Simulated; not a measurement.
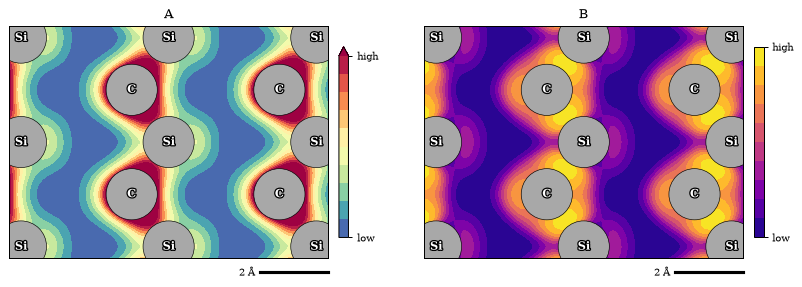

SiC: 2 fields on the (101) plane of the conventional cell, with unlabelled colour scales. Grey discs cover the atomic cores.

Space group F-43m.

The calculation used Kohn-Sham DFT of a periodic cell, HISS, built-in PAW.

**The panels show electron localisation function and valence pseudo-density in some order. Assign them.**

Panel A: valence pseudo-density. Panel B: electron localisation function. From the grid: Si–C (1.87 Å): ρ is about 0.93 e/Å³ halfway; the ELF peaks at about 0.95 between the atoms (a shared electron pair).

Run time: the HISS single point behind this (2 atoms in its input) took 4 s on 2 threads of Intel Xeon 6975P-C (Granite Rapids), with a peak memory of 0.55 GiB. The host was shared, and the program was a development build.
